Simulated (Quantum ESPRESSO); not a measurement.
# Relaxation of cell and atoms of SnS2 (part 1 of 2)

The run: relaxation of cell and atoms of SnS2 (P-3m1, 3 atoms in the cell). Method and program: Kohn-Sham DFT of a periodic cell, LDA, PseudoDojo 0.4.1 SR LDA standard, no spin polarisation (Quantum ESPRESSO 7.5).

The structure derives from an entry of the Crystallography Open Database.

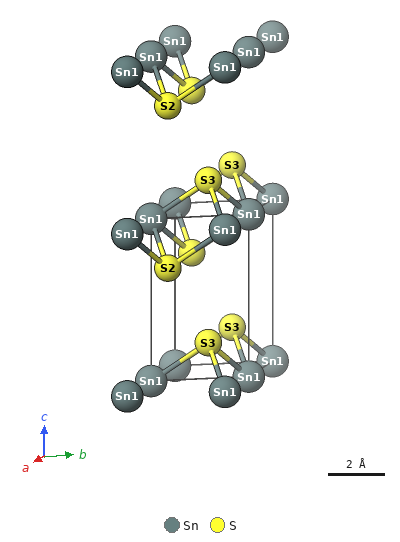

**Figure 1.** The structure (ball-and-stick view of the cell of the calculation, repeated 2 × 1 × 2, seen slightly off an axis; atoms are numbered from 1 in the order of the input). Near neighbours in the crystal (not all of them lie inside the picture): Sn has 6 S at 2.56 Å; S has 3 Sn at 2.56 Å.

Key numbers:

- outcome: converged
- space group (tolerance 0.01 Å): P-3m1 (164)
- electrons treated: 26
- free energy: −2741.2506 eV
- Fermi energy: 7.775 eV
- gap on the k-point mesh: 1.13 eV
- pressure: −0.03 GPa
- final volume: 65.12 Å³
- largest force (length of the vector) at the end: 0.002 eV/Å
- final cell: a = 3.635 Å, b = 3.635 Å, c = 5.689 Å, α = 90.00°, β = 90.00°, γ = 120.00°
- hardware: 1 thread of Arm Neoverse V2, 24 GiB of memory available, shared host
- wall time: 7.5 min
- peak memory: 0.12 GiB

The input:
```
&CONTROL
  calculation = 'vc-relax'
  prefix = 'pwscf'
  outdir = './tmp'
  pseudo_dir = './pseudo'
  tprnfor = .true.
  tstress = .true.
  disk_io = 'low'
  nstep = 40
  forc_conv_thr = 0.0004
  etot_conv_thr = 1d-05
/
&SYSTEM
  ibrav = 0
  nat = 3
  ntyp = 2
  ecutwfc = 72
  nbnd = 20
  occupations = 'smearing'
  smearing = 'fd'
  degauss = 0.00367493
/
&ELECTRONS
  conv_thr = 6d-10
  electron_maxstep = 120
  mixing_beta = 0.5
/
&IONS
  ion_dynamics = 'bfgs'
/
&CELL
  cell_dynamics = 'bfgs'
  press = 0
  press_conv_thr = 0.3
/
ATOMIC_SPECIES
Sn   118.7100 Sn.upf
S     32.0600 S.upf
CELL_PARAMETERS angstrom
   3.6390000000    0.0000000000    0.0000000000
  -1.8195000000    3.1514664444    0.0000000000
   0.0000000000    0.0000000000    5.8680000000
ATOMIC_POSITIONS crystal
Sn     0.0000000000    0.0000000000    0.0000000000
S      0.6666666667    0.3333333333    0.7500000000
S      0.3333333333    0.6666666667    0.2500000000
K_POINTS automatic
8 8 5 0 0 0
```

Run as:
```bash
OMP_NUM_THREADS=1 pw.x -in pw.in > pw.out
```

The program's output:
```
This program is part of the open-source Quantum ESPRESSO suite
     for quantum simulation of materials; please cite
         "P. Giannozzi et al., J. Phys.:Condens. Matter 21 395502 (2009);
         "P. Giannozzi et al., J. Phys.:Condens. Matter 29 465901 (2017);
         "P. Giannozzi et al., J. Chem. Phys. 152 154105 (2020);
          URL
     in publications or presentations arising from this work. More details at

     Message from routine setup:
     using ibrav=0 with symmetry is DISCOURAGED, use correct ibrav instead

     G-vector sticks info
     --------------------
     sticks:   dense  smooth     PW     G-vecs:    dense   smooth      PW
     Sum         931     931    265                37493    37493    5769

     Using Slab Decomposition

     bravais-lattice index     =            0
     lattice parameter (alat)  =       6.8767  a.u.
     unit-cell volume          =     454.1313 (a.u.)^3
     number of atoms/cell      =            3
     number of atomic types    =            2
     number of electrons       =        26.00
     number of Kohn-Sham states=           20
     kinetic-energy cutoff     =      72.0000  Ry
     charge density cutoff     =     288.0000  Ry
     scf convergence threshold =      6.0E-10
     mixing beta               =       0.5000
     number of iterations used =            8  plain     mixing
     energy convergence thresh.=      1.0E-05
     force convergence thresh. =      4.0E-04
     press convergence thresh. =      3.0E-01
     Exchange-correlation= SLA  PW   NOGX NOGC
                           (   1   4   0   0   0   0   0)
     nstep                     =           40

     celldm(1)=   6.876713  celldm(2)=   0.000000  celldm(3)=   0.000000
     celldm(4)=   0.000000  celldm(5)=   0.000000  celldm(6)=   0.000000

     crystal axes: (cart. coord. in units of alat)
               a(1) = (   1.000000   0.000000   0.000000 )
               a(2) = (  -0.500000   0.866025   0.000000 )
               a(3) = (   0.000000   0.000000   1.612531 )

     reciprocal axes: (cart. coord. in units 2 pi/alat)
               b(1) = (  1.000000  0.577350 -0.000000 )
               b(2) = (  0.000000  1.154701  0.000000 )
               b(3) = (  0.000000 -0.000000  0.620143 )

     PseudoPot. # 1 for Sn read from file:
     Sn.upf
     Pseudo is Norm-conserving + core correction, Zval = 14.0
     Generated using ONCVPSP code by D. R. Hamann
     Using radial grid of 1608 points,  6 beta functions with:
                l(1) =   0
                l(2) =   0
                l(3) =   1
                l(4) =   1
                l(5) =   2
                l(6) =   2

     PseudoPot. # 2 for S  read from file:
     S.upf
     Pseudo is Norm-conserving + core correction, Zval =  6.0
     Generated using ONCVPSP code by D. R. Hamann
     Using radial grid of 1132 points,  6 beta functions with:
                l(1) =   0
                l(2) =   0
                l(3) =   1
                l(4) =   1
                l(5) =   2
                l(6) =   2

     atomic species   valence    mass     pseudopotential
     Sn               14.00   118.71000     Sn( 1.00)
     S                 6.00    32.06000     S ( 1.00)

     12 Sym. Ops., with inversion, found

   Cartesian axes

     site n.     atom                  positions (alat units)
         1        Sn     tau(   1) = (   0.0000000   0.0000000   0.0000000  )
         2        S      tau(   2) = (   0.5000000   0.2886751   1.2093982  )
         3        S      tau(   3) = (  -0.0000000   0.5773503   0.4031327  )

     number of k points=    40  Fermi-Dirac smearing, width (Ry)=  0.0037
                       cart. coord. in units 2pi/alat
        k(    1) = (   0.0000000   0.0000000   0.0000000), wk =   0.0062500
        k(    2) = (   0.0000000   0.0000000   0.1240286), wk =   0.0125000
        k(    3) = (   0.0000000   0.0000000   0.2480573), wk =   0.0125000
        k(    4) = (   0.0000000   0.1443376   0.0000000), wk =   0.0375000
        k(    5) = (   0.0000000   0.1443376   0.1240286), wk =   0.0375000
        k(    6) = (   0.0000000   0.1443376   0.2480573), wk =   0.0375000
        k(    7) = (   0.0000000   0.2886751   0.0000000), wk =   0.0375000
        k(    8) = (   0.0000000   0.2886751   0.1240286), wk =   0.0375000
        k(    9) = (   0.0000000   0.2886751   0.2480573), wk =   0.0375000
        k(   10) = (   0.0000000   0.4330127   0.0000000), wk =   0.0375000
        k(   11) = (   0.0000000   0.4330127   0.1240286), wk =   0.0375000
        k(   12) = (   0.0000000   0.4330127   0.2480573), wk =   0.0375000
        k(   13) = (   0.0000000  -0.5773503   0.0000000), wk =   0.0187500
        k(   14) = (   0.0000000  -0.5773503   0.1240286), wk =   0.0375000
        k(   15) = (   0.0000000  -0.5773503   0.2480573), wk =   0.0375000
        k(   16) = (   0.1250000   0.2165064   0.0000000), wk =   0.0375000
        k(   17) = (   0.1250000   0.2165064   0.1240286), wk =   0.0750000
        k(   18) = (   0.1250000   0.2165064   0.2480573), wk =   0.0750000
        k(   19) = (   0.1250000   0.3608439   0.0000000), wk =   0.0750000
        k(   20) = (   0.1250000   0.3608439   0.1240286), wk =   0.0750000
        k(   21) = (   0.1250000   0.3608439   0.2480573), wk =   0.0750000
        k(   22) = (   0.1250000   0.5051815   0.0000000), wk =   0.0750000
        k(   23) = (   0.1250000   0.5051815   0.1240286), wk =   0.0750000
        k(   24) = (   0.1250000   0.5051815   0.2480573), wk =   0.0750000
        k(   25) = (   0.2500000   0.4330127   0.0000000), wk =   0.0375000
        k(   26) = (   0.2500000   0.4330127   0.1240286), wk =   0.0750000
        k(   27) = (   0.2500000   0.4330127   0.2480573), wk =   0.0750000
        k(   28) = (   0.2500000   0.5773503   0.0000000), wk =   0.0375000
        k(   29) = (   0.2500000   0.5773503   0.1240286), wk =   0.0750000
        k(   30) = (   0.2500000   0.5773503   0.2480573), wk =   0.0750000
        k(   31) = (   0.0000000   0.1443376  -0.1240286), wk =   0.0375000
        k(   32) = (   0.0000000   0.1443376  -0.2480573), wk =   0.0375000
        k(   33) = (   0.0000000   0.2886751  -0.1240286), wk =   0.0375000
        k(   34) = (   0.0000000   0.2886751  -0.2480573), wk =   0.0375000
        k(   35) = (   0.0000000   0.4330127  -0.1240286), wk =   0.0375000
        k(   36) = (   0.0000000   0.4330127  -0.2480573), wk =   0.0375000
        k(   37) = (  -0.1250000   0.3608439  -0.1240286), wk =   0.0750000
        k(   38) = (  -0.1250000   0.3608439  -0.2480573), wk =   0.0750000
        k(   39) = (  -0.1250000   0.5051815  -0.1240286), wk =   0.0750000
        k(   40) = (  -0.1250000   0.5051815  -0.2480573), wk =   0.0750000

     Dense  grid:    37493 G-vectors     FFT dimensions: (  40,  40,  60)

     Initial potential from superposition of free atoms

     starting charge      25.9987, renormalised to      26.0000
     Starting wfcs are   17 randomized atomic wfcs +    3 random wfcs

     Self-consistent Calculation

     iteration #  1     ecut=    72.00 Ry     beta= 0.50
     Davidson diagonalization with overlap
     ethr =  1.00E-02,  avg # of iterations =  5.3

     Threshold (ethr) on eigenvalues was too large:
     Diagonalizing with lowered threshold

     Davidson diagonalization with overlap
     ethr =  4.52E-04,  avg # of iterations =  2.5

     total energy              =    -201.45009731 Ry
     estimated scf accuracy    <       0.11668568 Ry

     iteration #  2     ecut=    72.00 Ry     beta= 0.50
     Davidson diagonalization with overlap
     ethr =  4.49E-04,  avg # of iterations =  2.2

     total energy              =    -201.47271000 Ry
     estimated scf accuracy    <       0.02259615 Ry

     iteration #  3     ecut=    72.00 Ry     beta= 0.50
     Davidson diagonalization with overlap
     ethr =  8.69E-05,  avg # of iterations =  3.9

     total energy              =    -201.47747849 Ry
     estimated scf accuracy    <       0.00309565 Ry

     iteration #  4     ecut=    72.00 Ry     beta= 0.50
     Davidson diagonalization with overlap
     ethr =  1.19E-05,  avg # of iterations =  5.0

     total energy              =    -201.47777458 Ry
     estimated scf accuracy    <       0.00030168 Ry

     iteration #  5     ecut=    72.00 Ry     beta= 0.50
     Davidson diagonalization with overlap
     ethr =  1.16E-06,  avg # of iterations =  3.3

     total energy              =    -201.47778746 Ry
     estimated scf accuracy    <       0.00000577 Ry

     iteration #  6     ecut=    72.00 Ry     beta= 0.50
     Davidson diagonalization with overlap
     ethr =  2.22E-08,  avg # of iterations =  3.2

     total energy              =    -201.47779018 Ry
     estimated scf accuracy    <       0.00000034 Ry

     iteration #  7     ecut=    72.00 Ry     beta= 0.50
     Davidson diagonalization with overlap
     ethr =  1.29E-09,  avg # of iterations =  2.8

     total energy              =    -201.47779026 Ry
     estimated scf accuracy    <       0.00000004 Ry

     iteration #  8     ecut=    72.00 Ry     beta= 0.50
     Davidson diagonalization with overlap
     ethr =  1.73E-10,  avg # of iterations =  2.4

     total energy              =    -201.47779027 Ry
     estimated scf accuracy    <       0.00000001 Ry

     iteration #  9     ecut=    72.00 Ry     beta= 0.50
     Davidson diagonalization with overlap
     ethr =  4.97E-11,  avg # of iterations =  2.0

     total energy              =    -201.47779027 Ry
     estimated scf accuracy    <          7.7E-10 Ry

     iteration # 10     ecut=    72.00 Ry     beta= 0.50
     Davidson diagonalization with overlap
     ethr =  2.96E-12,  avg # of iterations =  2.8

     End of self-consistent calculation

          k = 0.0000 0.0000 0.0000 (  4685 PWs)   bands (ev):

   -14.3357 -14.3357 -14.2829 -14.2565 -14.2565  -7.3364  -5.1868   0.7949
     5.9098   5.9098   6.1985   6.1985   6.5874   8.2953  10.0349  11.8456
    11.8456  15.3618  15.9875  15.9875

          k = 0.0000 0.0000 0.1240 (  4698 PWs)   bands (ev):

   -14.3357 -14.3357 -14.2828 -14.2565 -14.2565  -7.2819  -5.3189   1.1180
     5.8100   5.8720   5.8720   6.2551   6.2551   8.8595  10.0647  11.7482
    11.7482  15.3868  15.7422  15.7422

          k = 0.0000 0.0000 0.2481 (  4698 PWs)   bands (ev):

   -14.3357 -14.3357 -14.2826 -14.2565 -14.2565  -7.1801  -5.5375   1.7771
     4.7496   5.8279   5.8279   6.3303   6.3303   9.4422  10.1038  11.5998
    11.5998  15.2079  15.4435  15.4435

          k = 0.0000 0.1443 0.0000 (  4684 PWs)   bands (ev):

   -14.3457 -14.3258 -14.2755 -14.2631 -14.2560  -7.1571  -5.0621   0.8421
     4.5596   5.3668   5.5348   6.4166   6.5752   9.1449  10.7396  11.5966
    12.1552  14.7858  15.5922  16.1662

          k = 0.0000 0.1443 0.1240 (  4683 PWs)   bands (ev):

   -14.3457 -14.3258 -14.2755 -14.2631 -14.2560  -7.1029  -5.1887   1.1029
     4.6436   5.4456   5.4871   6.0734   6.3051   9.2176  10.8396  11.7676
    12.2401  14.7040  15.2392  15.8119

          k = 0.0000 0.1443 0.2481 (  4693 PWs)   bands (ev):

   -14.3458 -14.3258 -14.2753 -14.2631 -14.2560  -7.0021  -5.3994   1.6220
     4.7666   4.9161   5.4771   5.7645   6.2791   9.3691  10.9102  12.0560
    12.1061  14.2944  15.2091  15.7032

          k = 0.0000 0.2887 0.0000 (  4682 PWs)   bands (ev):

   -14.3740 -14.3069 -14.2806 -14.2521 -14.2495  -6.6395  -4.7659   0.7267
     3.0092   4.3204   4.6564   6.3846   6.4231   9.0360  11.0685  12.5824
    12.7188  13.6046  15.1258  16.6557

          k = 0.0000 0.2887 0.1240 (  4700 PWs)   bands (ev):

   -14.3741 -14.3070 -14.2807 -14.2520 -14.2495  -6.5869  -4.8707   0.7371
     3.3820   4.3363   4.7300   5.9485   6.2808   8.6701  11.3427  12.8439
    13.2510  13.8614  15.0754  15.8586

          k = 0.0000 0.2887 0.2481 (  4691 PWs)   bands (ev):

   -14.3742 -14.3070 -14.2807 -14.2519 -14.2496  -6.4903  -5.0518   0.9204
     3.4236   4.7445   4.8083   5.2884   6.1509   8.6242  11.5747  12.9237
    13.0029  13.8541  15.3126  16.0203

          k = 0.0000 0.4330 0.0000 (  4696 PWs)   bands (ev):

   -14.4049 -14.2982 -14.2935 -14.2328 -14.2307  -5.8845  -4.5623  -0.0113
     2.3622   3.6797   4.1403   5.8769   6.3221   8.3609  11.0036  12.5566
    12.6019  13.8274  16.1092  16.9638

          k = 0.0000 0.4330 0.1240 (  4684 PWs)   bands (ev):

   -14.4050 -14.2982 -14.2936 -14.2328 -14.2306  -5.8388  -4.6193  -0.1334
     2.4663   3.9994   4.2029   5.7133   6.1799   8.0367  11.1151  12.9131
    13.0200  13.8165  15.6965  16.7439

          k = 0.0000 0.4330 0.2481 (  4693 PWs)   bands (ev):

   -14.4051 -14.2982 -14.2937 -14.2328 -14.2305  -5.7558  -4.7311  -0.1380
     2.2142   4.2943   4.6789   5.5271   5.9956   7.9682  11.3330  12.5973
    13.1978  13.2879  16.4414  17.1582

          k = 0.0000-0.5774 0.0000 (  4694 PWs)   bands (ev):

   -14.4180 -14.2986 -14.2970 -14.2232 -14.2218  -5.3362  -4.6653  -0.4505
     2.0958   3.7546   3.9550   5.4652   6.2717   8.1385  10.8546  12.3164
    12.5412  14.0660  16.7047  17.4100

          k = 0.0000-0.5774 0.1240 (  4674 PWs)   bands (ev):

   -14.4181 -14.2986 -14.2971 -14.2232 -14.2217  -5.3031  -4.6858  -0.5145
     1.9140   4.0074   4.0214   5.7334   6.1464   7.9198  10.9116  12.6129
    12.8088  13.2262  16.5131  17.8647

          k = 0.0000-0.5774 0.2481 (  4686 PWs)   bands (ev):

   -14.4183 -14.2987 -14.2971 -14.2232 -14.2216  -5.2421  -4.7268  -0.6086
     1.6618   4.1032   4.5852   5.8544   5.9400   7.8504  11.0741  12.0461
    12.8490  13.2955  16.7446  18.1620

          k = 0.1250 0.2165 0.0000 (  4695 PWs)   bands (ev):

   -14.3608 -14.3169 -14.2723 -14.2650 -14.2493  -6.8075  -4.8493   0.8204
     3.6242   3.9138   5.6727   5.7755   6.5533   9.4170  11.6256  11.6298
    12.6582  14.0207  14.5854  16.6094

          k = 0.1250 0.2165 0.1240 (  4686 PWs)   bands (ev):

   -14.3608 -14.3169 -14.2723 -14.2649 -14.2492  -6.7548  -4.9631   0.9807
     3.6844   4.0302   5.4139   5.7769   6.3917   9.3512  11.5704  11.8835
    12.7755  13.8098  15.0665  15.8056

          k = 0.1250 0.2165 0.2481 (  4683 PWs)   bands (ev):

   -14.3609 -14.3169 -14.2724 -14.2648 -14.2492  -6.6564  -5.1550   1.2446
     3.7963   4.3130   5.0742   5.6544   6.0366   9.3007  11.4802  12.4380
    12.8260  13.6665  15.0899  16.0127

          k = 0.1250 0.3608 0.0000 (  4684 PWs)   bands (ev):

   -14.3846 -14.3099 -14.2830 -14.2535 -14.2304  -6.1597  -4.5818   0.3210
     2.6961   3.3516   4.5951   5.5843   6.2794   8.9388  11.8738  12.4363
    13.1331  13.4242  14.6109  16.9367

          k = 0.1250 0.3608 0.1240 (  4690 PWs)   bands (ev):

   -14.3847 -14.3099 -14.2830 -14.2535 -14.2304  -6.1109  -4.6617   0.2719
     2.9107   3.3885   4.7650   5.2077   6.3213   8.7811  11.9066  12.3775
    13.5692  13.8169  14.5172  16.5124

          k = 0.1250 0.3608 0.2481 (  4681 PWs)   bands (ev):

   -14.3849 -14.3099 -14.2831 -14.2535 -14.2303  -6.0211  -4.8053   0.3232
     2.7315   3.7075   4.7371   5.3586   6.0807   8.8029  11.9737  12.4214
    13.1387  13.8396  15.1687  16.1476

          k = 0.1250 0.5052 0.0000 (  4668 PWs)   bands (ev):

   -14.4034 -14.3083 -14.2905 -14.2351 -14.2222  -5.4131  -4.5692  -0.4095
     2.2902   3.4922   3.8667   5.4505   5.7763   8.5099  11.7514  12.2720
    13.0425  13.9789  15.9874  17.0712

          k = 0.1250 0.5052 0.1240 (  4690 PWs)   bands (ev):

   -14.4035 -14.3084 -14.2905 -14.2351 -14.2221  -5.3775  -4.5973  -0.4773
     2.2285   3.3397   4.2510   5.2843   6.0105   8.4313  11.6810  12.5292
    13.1342  13.5791  16.0782  16.9511

          k = 0.1250 0.5052 0.2481 (  4695 PWs)   bands (ev):

   -14.4037 -14.3084 -14.2906 -14.2351 -14.2220  -5.3113  -4.6576  -0.5086
     1.9529   3.3876   4.3301   5.6785   6.1391   8.4330  11.7132  12.3453
    12.7991  13.4752  15.8550  17.4172

          k = 0.2500 0.4330 0.0000 (  4673 PWs)   bands (ev):

   -14.3827 -14.3257 -14.2764 -14.2533 -14.2222  -5.4753  -4.4884  -0.3579
     2.5253   3.0768   4.1743   4.7540   5.8166   8.7075  12.8992  13.1231
    13.4500  13.6857  14.3016  16.6338

          k = 0.2500 0.4330 0.1240 (  4673 PWs)   bands (ev):

   -14.3828 -14.3257 -14.2764 -14.2533 -14.2221  -5.4375  -4.5298  -0.3496
     2.3416   3.1183   3.9824   4.9941   6.0859   8.9398  12.0772  13.0123
    13.6511  13.8741  14.3973  16.6122

          k = 0.2500 0.4330 0.2481 (  4689 PWs)   bands (ev):

   -14.3830 -14.3258 -14.2764 -14.2532 -14.2220  -5.3671  -4.6063  -0.3362
     2.2015   2.9607   3.7700   5.6697   6.2444   9.2525  11.6206  12.4955
    13.2949  14.3001  14.9723  16.1135

          k = 0.2500 0.5774 0.0000 (  4666 PWs)   bands (ev):

   -14.3778 -14.3365 -14.2727 -14.2467 -14.2262  -4.9636  -4.6265  -0.7374
     2.6523   3.0052   3.5996   4.9860   5.3189   8.4873  13.1581  13.1884
    13.6615  14.0574  15.4054  16.0965

          k = 0.2500 0.5774 0.1240 (  4677 PWs)   bands (ev):

   -14.3779 -14.3366 -14.2727 -14.2467 -14.2261  -4.9430  -4.6337  -0.7224
     2.4576   2.7921   3.5147   5.2943   5.7182   8.7819  12.4250  12.9826
    13.7273  13.8021  15.6838  16.3036

          k = 0.2500 0.5774 0.2481 (  4674 PWs)   bands (ev):

   -14.3781 -14.3367 -14.2728 -14.2467 -14.2260  -4.9058  -4.6494  -0.6976
     2.2001   2.5714   3.3042   5.9487   6.2082   9.2559  11.8254  12.0436
    13.4040  14.3904  15.3958  16.5273

          k = 0.0000 0.1443-0.1240 (  4683 PWs)   bands (ev):

   -14.3457 -14.3258 -14.2754 -14.2631 -14.2560  -7.1032  -5.1888   1.1295
     4.5194   5.3488   5.3989   6.2527   6.4613   9.3900  10.7448  11.7435
    11.9745  14.4120  15.4728  16.2512

          k = 0.0000 0.1443-0.2481 (  4693 PWs)   bands (ev):

   -14.3458 -14.3258 -14.2753 -14.2631 -14.2560  -7.0023  -5.3994   1.6496
     4.4424   5.2380   5.4092   5.7232   6.3836   9.4999  10.8549  11.9495
    12.0131  14.2256  15.1310  15.9004

          k = 0.0000 0.2887-0.1240 (  4700 PWs)   bands (ev):

   -14.3741 -14.3070 -14.2806 -14.2521 -14.2495  -6.5886  -4.8731   0.9264
     2.8765   4.3250   4.6772   6.3474   6.3909   9.1788  11.0814  12.4107
    12.5131  13.3524  15.4277  16.6204

          k = 0.0000 0.2887-0.2481 (  4691 PWs)   bands (ev):
```
